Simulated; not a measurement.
Geometry relaxation, with input and output: W8HC8 (part 1 of 2)

System: W8HC8 (defect cell, 17 atoms in the cell).
Method: DFT PBEsol, scalar-relativistic, plane waves, PAW, no spin polarisation.

The structure derives from a Materials Project entry. It belongs to a series of runs on one base structure; here: H interstitial, charge +0, atoms relaxed. Figures and captions count atoms from 1; the log counts them from 0 in places.

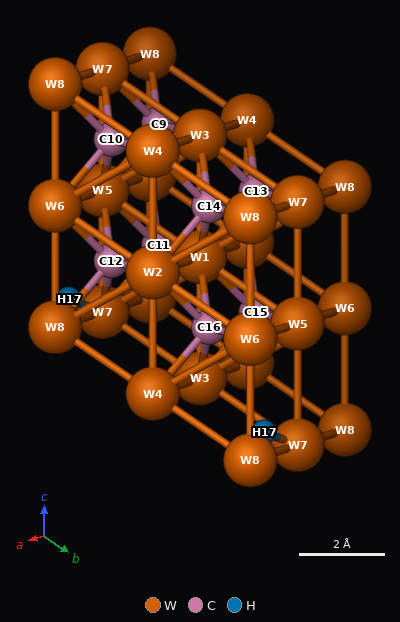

**Figure 1.** The structure as given in the input (ball-and-stick view of the cell of the calculation, seen slightly off an axis; atoms are numbered from 1 in the order of the input).

The input:
```yaml
crystal:
  lattice:
    - [0.0, 0.0, -5.6555137123]
    - [-2.8984787826, -5.020312516, 0.0]
    - [-2.8984787825, 5.0203125161, 0.0]
  atoms:
    - { symbol: W, position: [0.5, 0.5, 0.5] }
    - { symbol: W, position: [1.0, 0.5, 0.5] }
    - { symbol: W, position: [0.5, 0.5, 0.0] }
    - { symbol: W, position: [1.0, 0.5, 0.0] }
    - { symbol: W, position: [0.5, 1.0, 0.5] }
    - { symbol: W, position: [1.0, 1.0, 0.5] }
    - { symbol: W, position: [0.5, 1.0, 0.0] }
    - { symbol: W, position: [1.0, 1.0, 0.0] }
    - { symbol: C, position: [0.25, 0.1666666667, 0.8333333333] }
    - { symbol: C, position: [0.75, 0.1666666667, 0.8333333333] }
    - { symbol: C, position: [0.25, 0.1666666667, 0.3333333333] }
    - { symbol: C, position: [0.75, 0.1666666667, 0.3333333333] }
    - { symbol: C, position: [0.25, 0.6666666667, 0.8333333333] }
    - { symbol: C, position: [0.75, 0.6666666667, 0.8333333333] }
    - { symbol: C, position: [0.25, 0.6666666667, 0.3333333333] }
    - { symbol: C, position: [0.75, 0.6666666667, 0.3333333333] }
    - { symbol: H, position: [0.7593146392, 0.952614113, 0.0592818931] }
basis:
  ecutwfc: 420
  xc_grid: 2
kpoints:
  mp_grid: { grid: [4, 5, 5], shift: [0.5, 0.0, 0.0] }
hamiltonian:
  xc: pbesol
scf:
  occupations: { method: gaussian, width: 0.1 }
output:
  forces: true
  stress: false
  eigenvalues: true
  write_density: true
  write_potential: true
  elf: true
  volumetric_format: npy
relax:
  adjacent_minimum: "off"
  f_tol: 0.02
  max_steps: 60
```

Run on 4 threads of Intel Xeon @ 2.50GHz (Skylake/Cascade Lake), 189 GiB of memory available, shared host.

Command:
```bash
dft run input.yaml --threads 4 --pin off --max-ram 10240MiB --backend cpu --events-out ev --progress --plain --runs-dir out
```

What the program printed:
```
Engine: dft, x86_64-unknown-linux-gnu
Pseudopotentials: kind: paw
Pseudopotential: W, paw, valence charge 14, recommended cutoff 420 eV (normal), W.paw
Pseudopotential: C, paw, valence charge 4, recommended cutoff 420 eV (normal), C.paw
Pseudopotential: H, paw, valence charge 1, recommended cutoff 420 eV (normal), H.paw
Functional definition: PBEsol
  exchange = pbesol_x
  correlation = pbesol_c
Crystal: 17 atoms, lattice volume = 164.590 Å³
Basis set: ecut = 420 eV, 3259 PW (Γ), exchange–correlation on 80×80×80 points (8 copies of the dense FFT grid, shifted against one another)
Bands: 90, of which v1, the nominal top of the filled ones, is band 73 counted from 1 (72 counted from 0)
Symmetry: 1 space group operations
Space group: P1 (ITA 1), of the structure as read, at distance tolerance 5.5e-5 Å
k-points: 50 of 100 (time reversal used)
Non-local potential: W, projectors of the file, l = 0: 3, l = 1: 2, l = 2: 2, l = 3: 1
Non-local potential: C, projectors of the file, l = 0: 2, l = 1: 2, l = 2: 1
Non-local potential: H, projectors of the file, l = 0: 2, l = 1: 1
PAW form: soft (Blöchl's): semilocal exchange-correlation on the pseudo side does not see the compensation charge
PAW frozen core: W, regenerated for the run's functional, and the local potential with it (the file was generated under x = pbe(κ = 0.804, μ = 0.2195149727645171), c = pbe(β = 0.06672455060314922))
PAW frozen core: C, regenerated for the run's functional, and the local potential with it (the file was generated under x = pbe(κ = 0.804, μ = 0.2195149727645171), c = pbe(β = 0.06672455060314922))
PAW one-centre angular grid: W, 590 points (default); XC on 64 Gauss nodes
PAW one-centre angular grid: C, 110 points (default); XC on 64 Gauss nodes
PAW one-centre angular grid: H, 110 points (default); XC on 64 Gauss nodes
Initial density: superposition of atomic densities (neutral atoms: chi_scale 0, normalization atom), corrected by the library's trained network
Initial wavefunctions: pseudopotential atomic-orbital guess
Functional: x = pbesol(κ = 0.804, μ = 0.12345679012345678), c = pbesol(β = 0.046)
SCF iter   1: F=—  HF=-84042.336344 eV  |F-HF|=—  |Δ(HF+E_count)|=         —  Δρ=1.68e-2  dr2=6.09e-1  ethr=1.77e-3  ⟨swp⟩=5.5  Hψ=17276  notcnv=0
preconditioner: auto → Resta (q_TF=auto, 2.671 Å⁻¹)  ε∞=9.8  [insulator: Δε(μ)=0.196 eV  Ē_g=8.793 eV  σ=0.100 eV  W_gap=0.79  n_scr=58 (ndim 8)  ℏωp=26.0 eV  f_vac=0.000  D(μ)=1.24/eV (n_scr^D=2)  ε∞_Penn≈9.8]
SCF iter   2: F=—  HF=-84042.231084 eV  |F-HF|=—  |Δ(HF+E_count)|=   1.05e-1  Δρ=7.37e-3  dr2=1.18e-1  ethr=4.20e-4  ⟨swp⟩=1.2  Hψ=5209  notcnv=0  defer=27
SCF iter   3: F=—  HF=-84042.206589 eV  |F-HF|=—  |Δ(HF+E_count)|=   2.45e-2  Δρ=1.28e-3  dr2=3.23e-3  ethr=8.12e-5  ⟨swp⟩=2.0  Hψ=5954  notcnv=0  defer=27
SCF iter   4: F=—  HF=-84042.205863 eV  |F-HF|=—  |Δ(HF+E_count)|=   7.26e-4  Δρ=1.86e-4  dr2=4.31e-5  ethr=2.23e-6  ⟨swp⟩=2.0  Hψ=6122  notcnv=0  defer=169
iter 5 did not close the SCF: its close was put off for the readings that it lacked (scf_convergence_deferred on its scf_iter line)
SCF iter   5: F=-84042.205861 eV  HF=-84042.205862 eV  |F-HF|=1.19e-6  |Δ(HF+E_count)|=   1.07e-6  Δρ=3.43e-5  dr2=1.96e-6  ethr=2.97e-8  ⟨swp⟩=2.0  Hψ=7284  notcnv=0  defer=283
SCF iter   6: F=-84042.205862 eV  HF=-84042.205862 eV  |F-HF|=1.86e-8  |Δ(HF+E_count)|=   3.36e-7  Δρ=5.70e-6  dr2=4.76e-8  ethr=1.35e-9  ⟨swp⟩=14.8  Hψ=37462  notcnv=0
SCF 1 converged in 6 iterations: F = -84042.205862 eV  dr2 = 4.76e-8
  greatest PAW one-centre occupation: 1.000 electrons in one spin orbital (limit 2), on the W atom at site 0 (counted from 0), in its partial waves of l = 0
relax step   1: F+E_penalty+E_count = -84042.20586152 eV  Δ(F+E_penalty+E_count) = +0.000e0 eV  max|allowed force component| = 7.269e0 eV/Å  Δτ_max = 0.0000 Å  (6 SCF iters, dr2 threshold 1.00e-5 eV, accepted)
Initial density: handed on by an earlier stage of this run
Initial wavefunctions: those handed on with the density
iter 1 solved again at ethr=2.57e-4 eV; its pass at ethr=3.10e-3 eV (dr2=3.73e-1 eV) is discarded
SCF iter   1: F=—  HF=-84043.404697 eV  |F-HF|=—  |Δ(HF+E_count)|=         —  Δρ=1.34e-2  dr2=3.74e-1  ethr=2.57e-4  ⟨swp⟩=1.1  Hψ=14184  notcnv=0  defer=561
preconditioner: auto → Resta (q_TF=auto, 2.671 Å⁻¹)  ε∞=9.7  [insulator: Δε(μ)=0.181 eV  Ē_g=8.848 eV  σ=0.100 eV  W_gap=0.72  n_scr=58 (ndim 8)  ℏωp=26.0 eV  f_vac=0.000  D(μ)=1.21/eV (n_scr^D=2)  ε∞_Penn≈9.7]
SCF iter   2: F=—  HF=-84043.345461 eV  |F-HF|=—  |Δ(HF+E_count)|=   5.92e-2  Δρ=7.23e-3  dr2=1.03e-1  ethr=2.57e-4  ⟨swp⟩=2.0  Hψ=4219  notcnv=0  defer=561
SCF iter   3: F=—  HF=-84043.321379 eV  |F-HF|=—  |Δ(HF+E_count)|=   2.41e-2  Δρ=7.29e-4  dr2=7.15e-4  ethr=7.11e-5  ⟨swp⟩=2.0  Hψ=6124  notcnv=0  defer=561
SCF iter   4: F=—  HF=-84043.321182 eV  |F-HF|=—  |Δ(HF+E_count)|=   1.97e-4  Δρ=1.15e-4  dr2=1.41e-5  ethr=4.93e-7  ⟨swp⟩=2.0  Hψ=7906  notcnv=0  defer=559
iter 5 did not close the SCF: its close was put off for the readings that it lacked (scf_convergence_deferred on its scf_iter line)
SCF iter   5: F=-84043.321180 eV  HF=-84043.321180 eV  |F-HF|=2.48e-7  |Δ(HF+E_count)|=   1.97e-6  Δρ=1.77e-5  dr2=4.73e-7  ethr=9.75e-9  ⟨swp⟩=2.0  Hψ=6009  notcnv=0  defer=559
SCF iter   6: F=-84043.321180 eV  HF=-84043.321180 eV  |F-HF|=3.26e-9  |Δ(HF+E_count)|=   6.52e-8  Δρ=3.54e-6  dr2=1.37e-8  ethr=3.26e-10  ⟨swp⟩=15.5  Hψ=36716  notcnv=0
SCF 2 converged in 6 iterations: F = -84043.321180 eV  dr2 = 1.37e-8
[... from here on the iterations of each SCF are left out, up to the last one ...]
relax step   2: F+E_penalty+E_count = -84043.32118021 eV  Δ(F+E_penalty+E_count) = -1.115e0 eV  max|allowed force component| = 2.158e0 eV/Å  Δτ_max = 0.1751 Å  (6 SCF iters, dr2 threshold 1.00e-4 eV, accepted)
preconditioner: auto → Resta (q_TF=auto, 2.671 Å⁻¹)  ε∞=9.7  [insulator: Δε(μ)=0.182 eV  Ē_g=8.848 eV  σ=0.100 eV  W_gap=0.73  n_scr=58 (ndim 8)  ℏωp=26.0 eV  f_vac=0.000  D(μ)=1.21/eV (n_scr^D=2)  ε∞_Penn≈9.7]
SCF 3 converged in 6 iterations: F = -84043.807999 eV  dr2 = 6.50e-9
relax step   3: F+E_penalty+E_count = -84043.80799930 eV  Δ(F+E_penalty+E_count) = -4.868e-1 eV  max|allowed force component| = 1.667e0 eV/Å  Δτ_max = 0.2000 Å  (6 SCF iters, dr2 threshold 1.00e-4 eV, accepted)
preconditioner: auto → Resta (q_TF=auto, 2.671 Å⁻¹)  ε∞=9.7  [insulator: Δε(μ)=0.187 eV  Ē_g=8.843 eV  σ=0.100 eV  W_gap=0.74  n_scr=58 (ndim 8)  ℏωp=26.0 eV  f_vac=0.000  D(μ)=1.18/eV (n_scr^D=2)  ε∞_Penn≈9.7]
SCF 4 converged in 6 iterations: F = -84044.086495 eV  dr2 = 4.98e-9
relax step   4: F+E_penalty+E_count = -84044.08649547 eV  Δ(F+E_penalty+E_count) = -2.785e-1 eV  max|allowed force component| = 7.018e-1 eV/Å  Δτ_max = 0.1950 Å  (6 SCF iters, dr2 threshold 1.00e-4 eV, accepted)
preconditioner: auto → Resta (q_TF=auto, 2.671 Å⁻¹)  ε∞=9.7  [insulator: Δε(μ)=0.204 eV  Ē_g=8.847 eV  σ=0.100 eV  W_gap=0.77  n_scr=58 (ndim 8)  ℏωp=26.0 eV  f_vac=0.000  D(μ)=1.16/eV (n_scr^D=2)  ε∞_Penn≈9.7]
SCF 5 converged in 6 iterations: F = -84044.222172 eV  dr2 = 3.87e-9
relax step   5: F+E_penalty+E_count = -84044.22217207 eV  Δ(F+E_penalty+E_count) = -1.357e-1 eV  max|allowed force component| = 3.795e-1 eV/Å  Δτ_max = 0.2000 Å  (6 SCF iters, dr2 threshold 8.73e-5 eV, accepted)
preconditioner: auto → Resta (q_TF=auto, 2.671 Å⁻¹)  ε∞=9.6  [insulator: Δε(μ)=0.214 eV  Ē_g=8.858 eV  σ=0.100 eV  W_gap=0.80  n_scr=58 (ndim 8)  ℏωp=26.0 eV  f_vac=0.000  D(μ)=1.16/eV (n_scr^D=2)  ε∞_Penn≈9.6]
SCF 6 converged in 6 iterations: F = -84044.249594 eV  dr2 = 3.95e-9
relax step   6: F+E_penalty+E_count = -84044.24959383 eV  Δ(F+E_penalty+E_count) = -2.742e-2 eV  max|allowed force component| = 6.694e-1 eV/Å  Δτ_max = 0.1952 Å  (6 SCF iters, dr2 threshold 2.55e-5 eV, accepted)
preconditioner: auto → Resta (q_TF=auto, 2.671 Å⁻¹)  ε∞=9.7  [insulator: Δε(μ)=0.202 eV  Ē_g=8.837 eV  σ=0.100 eV  W_gap=0.78  n_scr=58 (ndim 8)  ℏωp=26.0 eV  f_vac=0.000  D(μ)=1.18/eV (n_scr^D=2)  ε∞_Penn≈9.7]
SCF 7 converged in 6 iterations: F = -84044.286784 eV  dr2 = 5.42e-9
relax step   7: F+E_penalty+E_count = -84044.28678444 eV  Δ(F+E_penalty+E_count) = -3.719e-2 eV  max|allowed force component| = 2.692e-1 eV/Å  Δτ_max = 0.2000 Å  (6 SCF iters, dr2 threshold 1.00e-4 eV, accepted)
preconditioner: auto → Resta (q_TF=auto, 2.671 Å⁻¹)  ε∞=9.7  [insulator: Δε(μ)=0.193 eV  Ē_g=8.834 eV  σ=0.100 eV  W_gap=0.77  n_scr=58 (ndim 8)  ℏωp=26.0 eV  f_vac=0.000  D(μ)=1.21/eV (n_scr^D=2)  ε∞_Penn≈9.7]
SCF 8 converged in 6 iterations: F = -84044.329968 eV  dr2 = 7.04e-9
relax step   8: F+E_penalty+E_count = -84044.32996750 eV  Δ(F+E_penalty+E_count) = -4.318e-2 eV  max|allowed force component| = 3.402e-1 eV/Å  Δτ_max = 0.2000 Å  (6 SCF iters, dr2 threshold 1.17e-5 eV, accepted)
preconditioner: auto → Resta (q_TF=auto, 2.671 Å⁻¹)  ε∞=9.7  [insulator: Δε(μ)=0.195 eV  Ē_g=8.832 eV  σ=0.100 eV  W_gap=0.78  n_scr=58 (ndim 8)  ℏωp=26.0 eV  f_vac=0.000  D(μ)=1.26/eV (n_scr^D=2)  ε∞_Penn≈9.7]
SCF 9 converged in 6 iterations: F = -84044.439658 eV  dr2 = 6.54e-9
relax step   9: F+E_penalty+E_count = -84044.43965753 eV  Δ(F+E_penalty+E_count) = -1.097e-1 eV  max|allowed force component| = 7.380e-1 eV/Å  Δτ_max = 0.1948 Å  (6 SCF iters, dr2 threshold 1.87e-5 eV, accepted)
preconditioner: auto → Resta (q_TF=auto, 2.671 Å⁻¹)  ε∞=9.7  [insulator: Δε(μ)=0.208 eV  Ē_g=8.833 eV  σ=0.100 eV  W_gap=0.82  n_scr=58 (ndim 8)  ℏωp=26.0 eV  f_vac=0.000  D(μ)=1.31/eV (n_scr^D=2)  ε∞_Penn≈9.7]
SCF 10 converged in 6 iterations: F = -84044.615986 eV  dr2 = 4.59e-9
relax step  10: F+E_penalty+E_count = -84044.61598611 eV  Δ(F+E_penalty+E_count) = -1.763e-1 eV  max|allowed force component| = 7.811e-1 eV/Å  Δτ_max = 0.1949 Å  (6 SCF iters, dr2 threshold 1.00e-4 eV, accepted)
preconditioner: auto → Resta (q_TF=auto, 2.671 Å⁻¹)  ε∞=9.7  [insulator: Δε(μ)=0.208 eV  Ē_g=8.837 eV  σ=0.100 eV  W_gap=0.82  n_scr=58 (ndim 8)  ℏωp=26.0 eV  f_vac=0.000  D(μ)=1.34/eV (n_scr^D=2)  ε∞_Penn≈9.7]
SCF 11 converged in 6 iterations: F = -84044.764965 eV  dr2 = 2.74e-9
relax step  11: F+E_penalty+E_count = -84044.76496515 eV  Δ(F+E_penalty+E_count) = -1.490e-1 eV  max|allowed force component| = 4.327e-1 eV/Å  Δτ_max = 0.2000 Å  (6 SCF iters, dr2 threshold 1.00e-4 eV, accepted)
preconditioner: auto → Resta (q_TF=auto, 2.671 Å⁻¹)  ε∞=9.7  [insulator: Δε(μ)=0.191 eV  Ē_g=8.838 eV  σ=0.100 eV  W_gap=0.75  n_scr=58 (ndim 8)  ℏωp=26.0 eV  f_vac=0.000  D(μ)=1.35/eV (n_scr^D=2)  ε∞_Penn≈9.7]
SCF 12 converged in 6 iterations: F = -84044.793389 eV  dr2 = 3.66e-9
relax step  12: F+E_penalty+E_count = -84044.79338932 eV  Δ(F+E_penalty+E_count) = -2.842e-2 eV  max|allowed force component| = 3.248e-1 eV/Å  Δτ_max = 0.1689 Å  (6 SCF iters, dr2 threshold 5.75e-5 eV, accepted)
preconditioner: auto → Resta (q_TF=auto, 2.671 Å⁻¹)  ε∞=9.7  [insulator: Δε(μ)=0.197 eV  Ē_g=8.836 eV  σ=0.100 eV  W_gap=0.76  n_scr=58 (ndim 8)  ℏωp=26.0 eV  f_vac=0.000  D(μ)=1.35/eV (n_scr^D=2)  ε∞_Penn≈9.7]
SCF 13 converged in 6 iterations: F = -84044.799946 eV  dr2 = 1.68e-10
relax step  13: F+E_penalty+E_count = -84044.79994617 eV  Δ(F+E_penalty+E_count) = -6.557e-3 eV  max|allowed force component| = 3.390e-2 eV/Å  Δτ_max = 0.0254 Å  (6 SCF iters, dr2 threshold 3.24e-5 eV, accepted)
SCF 14 converged in 6 iterations: F = -84044.799946 eV  dr2 = 1.26e-14
relax step  14: F+E_penalty+E_count = -84044.79994617 eV  Δ(F+E_penalty+E_count) = -1.455e-11 eV  max|allowed force component| = 3.391e-2 eV/Å  Δτ_max = 0.0000 Å  (6 SCF iters, accepted)
SCF iter   1: F=—  HF=-84044.799969 eV  |F-HF|=—  |Δ(HF+E_count)|=         —  Δρ=1.52e-4  dr2=3.34e-5  ethr=1.79e-7  ⟨swp⟩=2.0  Hψ=7627  notcnv=0
preconditioner: auto → Resta (q_TF=auto, 2.671 Å⁻¹)  ε∞=9.7  [insulator: Δε(μ)=0.198 eV  Ē_g=8.836 eV  σ=0.100 eV  W_gap=0.76  n_scr=58 (ndim 8)  ℏωp=26.0 eV  f_vac=0.000  D(μ)=1.35/eV (n_scr^D=2)  ε∞_Penn≈9.7]
SCF iter   2: F=—  HF=-84044.800003 eV  |F-HF|=—  |Δ(HF+E_count)|=   3.45e-5  Δρ=8.44e-5  dr2=1.01e-5  ethr=2.31e-8  ⟨swp⟩=1.8  Hψ=5257  notcnv=0
iter 3 did not close the SCF: its close was put off for the readings that it lacked (scf_convergence_deferred on its scf_iter line)
SCF iter   3: F=-84044.800001 eV  HF=-84044.800001 eV  |F-HF|=2.01e-8  |Δ(HF+E_count)|=   2.94e-6  Δρ=7.05e-6  dr2=5.48e-8  ethr=6.96e-9  ⟨swp⟩=2.0  Hψ=5981  notcnv=0
iter 4 did not close the SCF: its close was put off for the readings that it lacked (scf_convergence_deferred on its scf_iter line)
SCF iter   4: F=-84044.800001 eV  HF=-84044.800001 eV  |F-HF|=3.78e-10  |Δ(HF+E_count)|=   7.77e-9  Δρ=1.20e-6  dr2=1.55e-9  ethr=3.78e-11  ⟨swp⟩=2.0  Hψ=7177  notcnv=0
iter 5 did not close the SCF: its close was put off for the readings that it lacked (scf_convergence_deferred on its scf_iter line)
SCF iter   5: F=-84044.800001 eV  HF=-84044.800001 eV  |F-HF|=0.00e0  |Δ(HF+E_count)|=  1.60e-10  Δρ=1.74e-7  dr2=3.81e-11  ethr=1.07e-12  ⟨swp⟩=2.0  Hψ=5598  notcnv=0
SCF iter   6: F=-84044.800001 eV  HF=-84044.800001 eV  |F-HF|=1.46e-11  |Δ(HF+E_count)|=    0.00e0  Δρ=3.50e-8  dr2=1.58e-12  ethr=1.00e-12  ⟨swp⟩=8.6  Hψ=22418  notcnv=0
SCF 15 converged in 6 iterations: F = -84044.800001 eV  dr2 = 1.58e-12
relax step  15: F+E_penalty+E_count = -84044.80000055 eV  Δ(F+E_penalty+E_count) = -5.438e-5 eV  max|allowed force component| = 4.633e-4 eV/Å  Δτ_max = 0.0027 Å  (6 SCF iters, accepted)
```

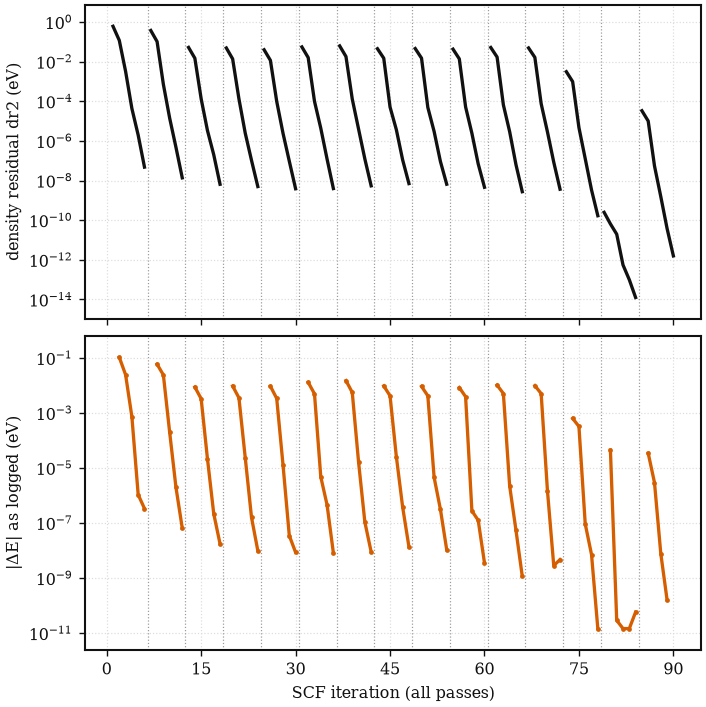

**Figure 2.** Convergence of the self-consistent field: density residual dr2 and size of the energy change against the SCF iteration. The dotted lines part the SCF passes of the relaxation: geometry steps, rejected trials and re-solves on a re-selected basis. The 15 passes take 6 iterations each, 90 in all.

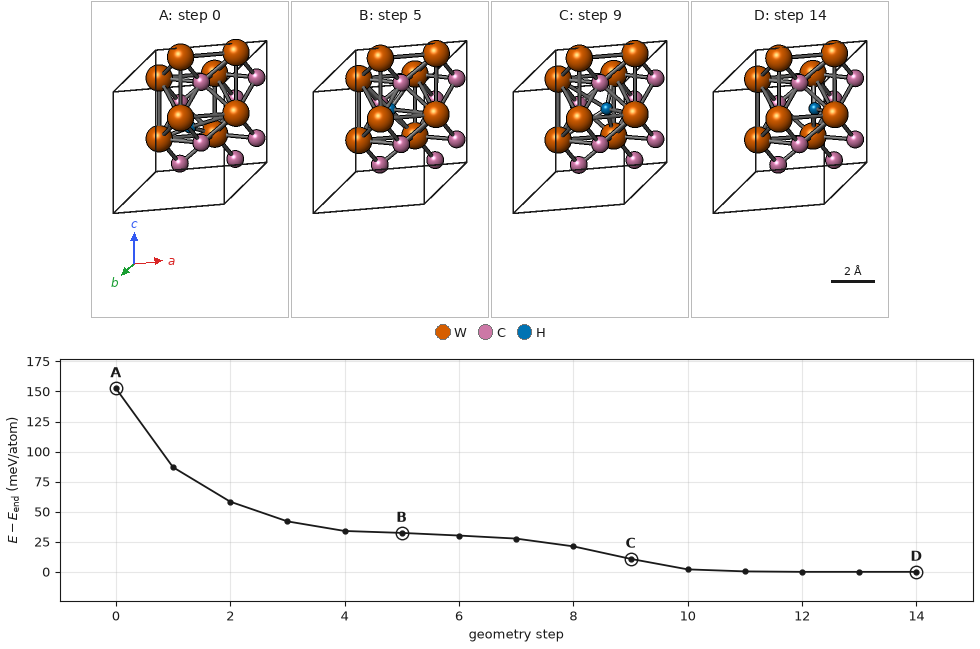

**Figure 3.** Frames of the relaxation (ball-and-stick view of the cell of the calculation (origin shifted), seen at an oblique angle) above the curves, on which the letters mark them (the first geometry is step 0 here and step 1 in the log).

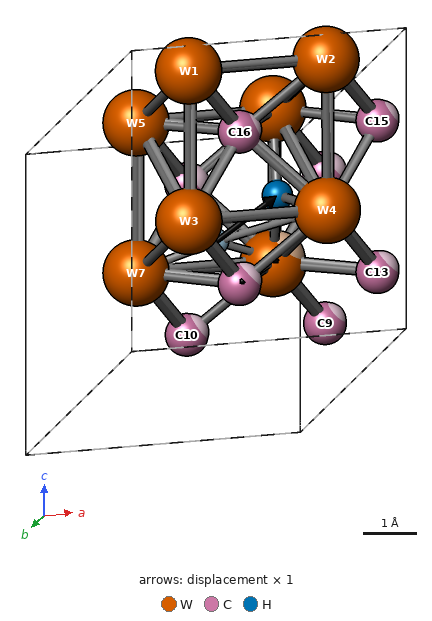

**Figure 4.** Start (faint) and end (solid) with the displacements as black arrows, at true length (ball-and-stick view of the cell of the calculation (origin shifted), seen at an oblique angle). H17 moves most: 1.48 Å. By element the largest moves are H 1.48 Å, W 0.13 Å, C 0.11 Å. The lattice vectors keep their values. Among the contacts that change: W7–H17 1.562 → 3.047 Å, W4–H17 2.820 → 1.742 Å, W6–H17 2.785 → 1.742 Å, W8–H17 1.463 → 1.742 Å. New near contacts form: W4–H17 (2.82 → 1.74 Å), W6–H17 (2.78 → 1.74 Å). Near contacts open: W7–H17 (1.56 → 3.05 Å). Among the angles that change: W4–H17–W8 78.2° → 117.4°. Over 14 geometry steps the energy falls by 153 meV per atom. Largest force component: 7.3 eV/Å at the start, 0.00046 eV/Å at the end. (Atoms are counted from 1 in the order of the input.)

```
SCF converged after 6 iterations
Free energy (F): -84044.800001 eV
Harris-Foulkes:  -84044.800001 eV  (|F-HF|=1.46e-11)
Internal energy: -84044.793274 eV  (E = F + TS)
E sigma→0 (E₀):  -84044.796637 eV
Entropy (-TS):   -0.006727 eV (-0.396 meV/atom)
Fermi energy:    21.160775 eV
--- Per-component energies (eV) ---
  E_band       = -431.203887
  E_kinetic    = 4362.733249
  E_local      = -5259.748453  (includes V_loc(G=0)·N_el)
  E_nonlocal   = 227.668866
  E_hartree    = 1862.591810
  E_xc         = -2530.008406
  E_vxc        = -2418.336228  (∫ρ·V_xc dr)
  E_paw        = -68248.462333  (= ΣΔE_a)
  E_vpaw       = -1068.703100  (= ΣTr[D̂ρ^β])
  E_aug_tail   = -0.001835  (compensation charges beyond the density's cutoff)
  E_ewald      = -14461.509314
  E_core_change = 1.943142  (= ΣΔE_core)
  E_smearing   = -0.006727  (= −TS)
  E_closure    = 0.000000  (closes the sum)
  Σ components = -84044.800001   (vs F -84044.800001, Δ=0.00e0)
```

The PBEsol relaxation behind this (17 atoms in its input) took 9.8 min on 4 threads of Intel Xeon at 2.5 GHz (Skylake/Cascade Lake). The machine was shared with other jobs. The program was a development build.
